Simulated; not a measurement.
**Sb: a listed cell, distorted in several ways**

How do energy, forces, pressure and gap of Sb change under swapped elements, distortions that keep the symmetry? Each case is one self-consistent run.

Program: an electronic-structure code. Level of theory: DFT PBE, scalar-relativistic, plane waves, PAW. These are calculated values, not measurements.

1 further run of the same task is left out (set aside as unsound or not needed).

### Step 1. The system as given

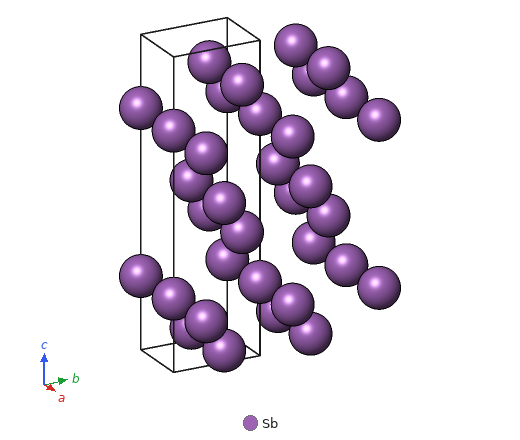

The starting structure, seen slightly off an axis (antimony purple). 2×2×1 cells are drawn. The cell drawn here is the conventional one.

Structure file:

```cif
data_structure
_symmetry_space_group_name_H-M 'P 1'
_symmetry_Int_Tables_number 1
_cell_length_a 4.4927
_cell_length_b 4.4927
_cell_length_c 4.4927
_cell_angle_alpha 57.200
_cell_angle_beta 57.200
_cell_angle_gamma 57.200
_cell_volume 59.99
loop_
_atom_site_label
_atom_site_type_symbol
_atom_site_fract_x
_atom_site_fract_y
_atom_site_fract_z
_atom_site_occupancy
Sb1 Sb 0.23364 0.23364 0.23364 1
Sb2 Sb 0.76636 0.76636 0.76636 1
```

The structure comes from the Crystallography Open Database.

### Step 2. A distortion that keeps the symmetry

The change: strain xx, yy, zz, yz, xz, xy = +3.9, +3.9, -2.1, +0.0, +0.0, +0.0 %; atoms moved by 0.06 Å root mean square, at most 0.06 Å.

Input file input.yaml:

```yaml
crystal:
  lattice:
    - [2.2351834431, 1.2904837625, 3.66661152]
    - [-2.2351834431, 1.2904837625, 3.66661152]
    - [0.0, -2.580967525, 3.66661152]
  atoms:
    - { symbol: Sb, position: [0.2389818803, 0.2389818803, 0.2389818803] }
    - { symbol: Sb, position: [0.7610181197, 0.7610181197, 0.7610181197] }
basis:
  ecutwfc: 420
kpoints:
  mp_grid: { grid: [12, 12, 12] }
hamiltonian:
  xc: pbe
scf:
  occupations: { method: gaussian, width: 0.1 }
output:
  forces: true
  stress: true
  eigenvalues: true
  write_density: true
  write_potential: true
  elf: true
  volumetric_format: npy
```

Run with:

```sh
$ dft run input.yaml --threads 1 --pin off --max-ram 1331MiB --backend cpu --events-out ev --progress --plain --runs-dir out
```

Standard output, shortened:

```text
Warning: RAYON_NUM_THREADS=1 ignored (pool sized by the plan → 1); use --threads N
[...]
Pseudopotentials: kind: paw
Pseudopotential: Sb, paw, valence charge 15, recommended cutoff 420 eV (normal), Sb.paw
Functional definition: PBE
[...]
Crystal: 2 atoms, lattice volume = 63.457 Å³
Basis set: ecut = 420 eV, 1243 PW (Γ), exchange–correlation on 60×60×60 points (8 copies of the dense FFT grid, shifted against one another)
Bands: 19, of which v1, the nominal top of the filled ones, is band 15 counted from 1 (14 counted from 0)
Symmetry: 12 space group operations
Space group: R-3m (ITA 166), of the structure as read, at distance tolerance 4.0e-5 Å
k-points: 189 of 1728
[...]
SCF iter   1: F=—  HF=-12968.938113 eV  |F-HF|=—  |Δ(HF+E_count)|=         —  Δρ=1.81e-3  dr2=1.73e-3  ethr=1.77e-3  ⟨swp⟩=6.0  Hψ=18075  notcnv=0
[...]
SCF iter   6: F=-12968.936651 eV  HF=-12968.936651 eV  |F-HF|=3.53e-10  |Δ(HF+E_count)|=   1.68e-7  Δρ=8.25e-6  dr2=3.45e-8  ethr=3.33e-10  ⟨swp⟩=10.6  Hψ=25655  notcnv=0
[...]
SCF converged after 6 iterations
Free energy (F): -12968.936651 eV
[...]
E sigma→0 (E₀):  -12968.936060 eV
Entropy (-TS):   -0.001184 eV (-0.592 meV/atom)
Fermi energy:    9.136223 eV
[...]
--- Forces (eV/Å), atoms counted from 1 ---
  atom   1  Sb     0.00000000    -0.00000000    -0.36443801
  atom   2  Sb    -0.00000000     0.00000000     0.36443801
[...]
--- Stress (GPa, compression-positive) ---
       -2.057876      -0.000000      -0.000000
       -0.000000      -2.057876      -0.000000
       -0.000000      -0.000000      -0.526571
  P = ⅓ Tr σ = -1.5474 GPa (-15.474 kbar)
--- Band table (eV; the first three rows and the last of 189) ---
  k-point 0: bands = ["-20.0365", "-20.0365", "-19.9700", "-19.9700", "-19.9540", "-19.8869", "-19.8869", "-19.8803", "-19.8197", "-19.8197", "-2.9155", "4.2382", "7.5171", "7.5171", "7.6598", "11.7872", "12.0959", "12.0959", "14.1562"]
[...]
```

Wall time 47 s (1 thread of an x86-64 CPU, shared host); peak memory 0.46 GiB.

Axes a, b and c in the maps are those of this run's conventional cell (a, b, c = 4.470, 4.470, 11.000 Å).

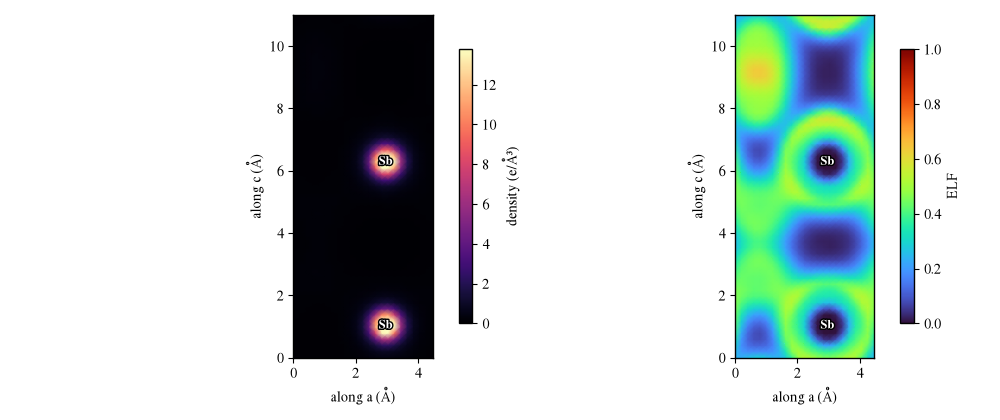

Density (left) and ELF (right) in a lattice plane of the grid's cell (edges 4.47 and 11.00 Å, at 0.333 of the third edge), which holds Sb. Only atoms in the plane are labelled; the density scale stops at 13.78 e/Å³. Both are smooth fields of the valence electrons: close to the nuclei they are not physical.

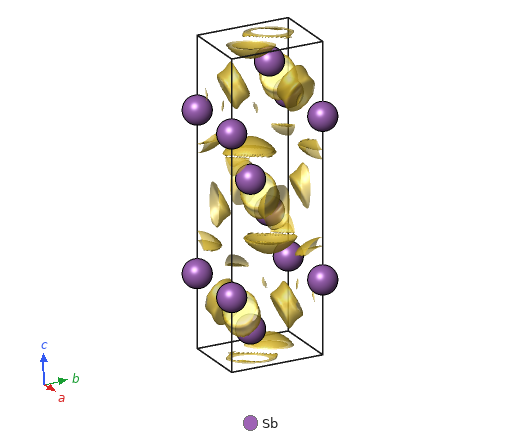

Surface of ELF = 0.52, drawn in one cell.

Maxima of ELF outside the ion cores: 0.64 on the Sb–Sb line, 1.5 Å from Sb; 0.58 beside Sb, off the lines to its neighbours, 1.4 Å from Sb.

### Step 3. One element swapped, cell strained: Sb → P, first probe

The change: P takes all sites of Sb, and lengths are scaled by 0.862 as a first guess of the size; strain xx, yy, zz, yz, xz, xy = -1.6, -1.6, -3.1, +0.0, +0.0, +0.0 %; atoms moved by 0.15 Å root mean square, at most 0.15 Å.

Input file input.yaml:

```yaml
crystal:
  lattice:
    - [1.8232892348, 1.0526765305, 3.1257784375]
    - [-1.8232892348, 1.0526765305, 3.1257784375]
    - [0.0, -2.105353061, 3.1257784375]
  atoms:
    - { symbol: P, position: [0.2202852991, 0.2202852991, 0.2202852991] }
    - { symbol: P, position: [0.7797147009, 0.7797147009, 0.7797147009] }
basis:
  ecutwfc: 420
kpoints:
  mp_grid: { grid: [6, 6, 6] }
hamiltonian:
  xc: pbe
scf:
  occupations: { method: gaussian, width: 0.1 }
output:
  forces: true
  stress: true
  eigenvalues: true
```

Run with:

```sh
$ dft run input.yaml --threads 1 --pin off --max-ram 1331MiB --backend cpu --events-out ev --progress --plain --runs-dir out
```

Standard output, shortened:

```text
[...]
SCF converged after 6 iterations
Free energy (F): -1511.163943 eV
[...]
E sigma→0 (E₀):  -1511.163007 eV
Entropy (-TS):   -0.001872 eV (-0.936 meV/atom)
Fermi energy:    8.525956 eV
[...]
--- Forces (eV/Å), atoms counted from 1 ---
  atom   1  P      0.00000000    -0.00000000     0.72220935
  atom   2  P     -0.00000000     0.00000000    -0.72220935
[...]
--- Stress (GPa, compression-positive) ---
       -7.828653      -0.000000      -0.000000
        0.000000      -7.828653       0.000000
        0.000000      -0.000000       1.412040
  P = ⅓ Tr σ = -4.7484 GPa (-47.484 kbar)
--- Band table (eV; the first three rows and the last of 32) ---
  k-point 0: bands = ["-6.9634", "4.5959", "5.3791", "5.3791", "6.6895", "9.2691", "10.8483", "10.8483", "14.5624"]
[...]
```

Run time: 5.6 s. Hardware: 1 thread of an x86-64 CPU, shared host; peak memory 0.29 GiB.

### Step 4. Substitution of an element, cell strained: Sb → P

input.yaml: that of step 3 with these lines changed.

```diff
@@ -11,3 +11,3 @@
 kpoints:
-  mp_grid: { grid: [6, 6, 6] }
+  mp_grid: { grid: [15, 15, 15] }
 hamiltonian:
```

Run with:

```sh
$ dft run input.yaml --threads 1 --pin off --max-ram 1331MiB --backend cpu --events-out ev --progress --plain --runs-dir out
```

Standard output, shortened:

```text
Warning: RAYON_NUM_THREADS=1 ignored (pool sized by the plan → 1); use --threads N
[...]
[... 1 set-up line as earlier in the session ...]
Pseudopotential: P, paw, valence charge 5, recommended cutoff 420 eV (normal), P.paw
[... 1 set-up line as earlier in the session ...]
[...]
Crystal: 2 atoms, lattice volume = 35.996 Å³
Basis set: ecut = 420 eV, 689 PW (Γ), exchange–correlation on 54×54×54 points (8 copies of the dense FFT grid, shifted against one another)
Bands: 9, of which v1, the nominal top of the filled ones, is band 5 counted from 1 (4 counted from 0)
[... 1 set-up line as earlier in the session ...]
Space group: R-3m (ITA 166), of the structure as read, at distance tolerance 3.3e-5 Å
k-points: 344 of 3375
[...]
SCF iter   1: F=—  HF=-1511.116671 eV  |F-HF|=—  |Δ(HF+E_count)|=         —  Δρ=2.11e-3  dr2=1.89e-3  ethr=1.77e-3  ⟨swp⟩=6.6  Hψ=26530  notcnv=0
[...]
SCF iter   6: F=-1511.116354 eV  HF=-1511.116354 eV  |F-HF|=5.12e-9  |Δ(HF+E_count)|=   1.30e-8  Δρ=4.44e-6  dr2=8.13e-9  ethr=6.58e-10  ⟨swp⟩=4.9  Hψ=18421  notcnv=0
[...]
SCF converged after 6 iterations
Free energy (F): -1511.116354 eV
[...]
E sigma→0 (E₀):  -1511.115682 eV
Entropy (-TS):   -0.001343 eV (-0.672 meV/atom)
Fermi energy:    8.383227 eV
[...]
--- Forces (eV/Å), atoms counted from 1 ---
  atom   1  P      0.00000000     0.00000000     0.79834827
  atom   2  P      0.00000000    -0.00000000    -0.79834827
[...]
--- Stress (GPa, compression-positive) ---
       -7.328002       0.000000       0.000000
        0.000000      -7.328002       0.000000
        0.000000      -0.000000       1.114678
  P = ⅓ Tr σ = -4.5138 GPa (-45.138 kbar)
--- Band table (eV; the first three rows and the last of 344) ---
  k-point 0: bands = ["-6.9629", "4.6059", "5.3781", "5.3781", "6.6981", "9.2651", "10.8447", "10.8447", "14.5697"]
[...]
```

It took 32 s on 1 thread of an x86-64 CPU, shared host; peak memory 0.41 GiB.

### Step 5. Variant: mp_grid.grid [22, 22, 22]

input.yaml: that of step 4 with these lines changed.

```diff
@@ -11,3 +11,3 @@
 kpoints:
-  mp_grid: { grid: [15, 15, 15] }
+  mp_grid: { grid: [22, 22, 22] }
 hamiltonian:
@@ -18,3 +18,3 @@
   forces: true
+  eigenvalues: true
   stress: true
-  eigenvalues: true
```

Run with:

```sh
$ dft run input.yaml --threads 1 --pin off --max-ram 1331MiB --backend cpu --events-out ev --progress --plain --runs-dir out
```

Standard output, shortened:

```text
Warning: RAYON_NUM_THREADS=1 ignored (pool sized by the plan → 1); use --threads N
[...]
[... 3 set-up lines as earlier in the session ...]
[...]
Crystal: 2 atoms, lattice volume = 35.996 Å³
Basis set: ecut = 420 eV, 689 PW (Γ), exchange–correlation on 54×54×54 points (8 copies of the dense FFT grid, shifted against one another)
Bands: 9, of which v1, the nominal top of the filled ones, is band 5 counted from 1 (4 counted from 0)
[... 2 set-up lines as earlier in the session ...]
k-points: 1024 of 10648
[...]
SCF iter   1: F=—  HF=-1511.117513 eV  |F-HF|=—  |Δ(HF+E_count)|=         —  Δρ=2.05e-3  dr2=1.73e-3  ethr=1.77e-3  ⟨swp⟩=6.6  Hψ=78962  notcnv=0
[...]
SCF iter   6: F=-1511.117235 eV  HF=-1511.117235 eV  |F-HF|=5.57e-9  |Δ(HF+E_count)|=   1.25e-8  Δρ=4.68e-6  dr2=8.93e-9  ethr=6.82e-10  ⟨swp⟩=4.9  Hψ=54980  notcnv=0
[...]
SCF converged after 6 iterations
Free energy (F): -1511.117235 eV
[...]
E sigma→0 (E₀):  -1511.116524 eV
Entropy (-TS):   -0.001421 eV (-0.711 meV/atom)
Fermi energy:    8.415037 eV
[...]
--- Forces (eV/Å), atoms counted from 1 ---
  atom   1  P      0.00000000     0.00000000     0.79101608
  atom   2  P      0.00000000    -0.00000000    -0.79101608
[...]
--- Stress (GPa, compression-positive) ---
       -7.344340       0.000000       0.000000
        0.000000      -7.344340      -0.000000
        0.000000      -0.000000       1.124465
  P = ⅓ Tr σ = -4.5214 GPa (-45.214 kbar)
--- Band table (eV; the first three rows and the last of 1024) ---
  k-point 0: bands = ["-6.9628", "4.6049", "5.3785", "5.3785", "6.6972", "9.2659", "10.8454", "10.8454", "14.5690"]
[...]
```

Run time: 61 s. Hardware: 1 thread of an x86-64 CPU, shared host; peak memory 0.62 GiB.

```csv
run,ending,energy change,pressure (GPa),gap (eV),force (eV/Å),cycles,time
step 4,converged,0,-4.5,0.00,0.80,6,32 s
variant,converged,-0.4 meV/atom,-4.5,0.00,0.79,6,61 s
```

Changing the k-point mesh hardly moves the energy: -0.4 meV/atom. Cost: 61 s against 32 s.

(Part 1 of 2 ends here.)
